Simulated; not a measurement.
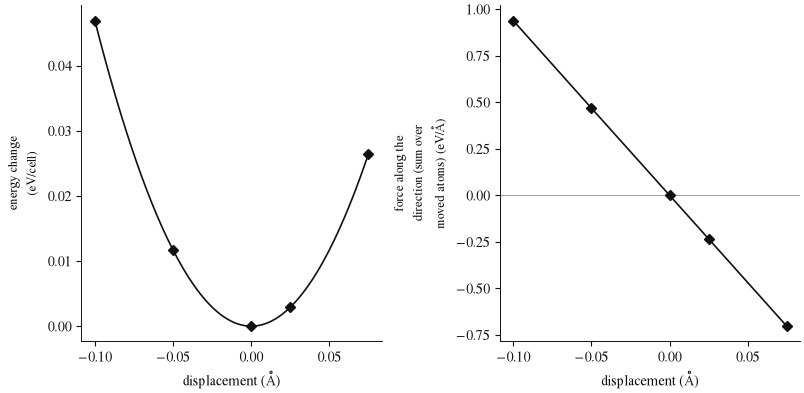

The plot gives the computed energy change and force along the direction (sum over moved atoms) against displacement for AlNi₃, space group Fm-3m (No. 225).

Structure:
```xyz
4
Lattice="0.0000 2.8019 2.8019 2.8019 0.0000 2.8019 2.8019 2.8019 0.0000" Properties=species:S:1:pos:R:3 pbc="T T T"
Al    2.8019    2.8019    2.8019
Ni    1.4009    1.4009    1.4009
Ni    0.0000    0.0000    0.0000
Ni    4.2028    4.2028    4.2028
```

Calculation: all atoms of one element of a crystal moved along a line, all else fixed, by plane-wave density functional theory with PAW datasets, free energies less that of the undisturbed cell; scalar-relativistic. Level: r2SCAN, no spin polarisation.

- wave cutoff: 500 eV
- k mesh: 14×14×14
- occupations: Gaussian
- smearing width: 0.15 eV
- k shift: (0, 0, 0) (mesh steps)
- start: relaxed
- moved element: Al
- direction: (1, 0, 0) (Cartesian unit vector)

Is the starting structure at a minimum along this coordinate?

Yes: the energy rises on both sides of the starting structure, which is therefore a minimum along this path.

What does the force along the direction (sum over moved atoms) do across the range?

It falls from 0.94 eV/Å at displacement −0.100 Å to −0.70 eV/Å at 0.075 Å, and changes sign near 0.000 Å.

Caveats: no spin polarisation, a magnetic state may lie lower.

Run times: 5 of the runs behind this (r2SCAN single point; inputs of 4 atoms) took 17 to 91 s of wall time each (median 72 s), on one thread of Arm Neoverse V2. Launch command: `dft run input.yaml --threads 1 --pin off --max-ram 2560MiB --backend cpu --events-out ev --progress --plain --runs-dir out`. The hosts were shared with other jobs. The program was a development build.
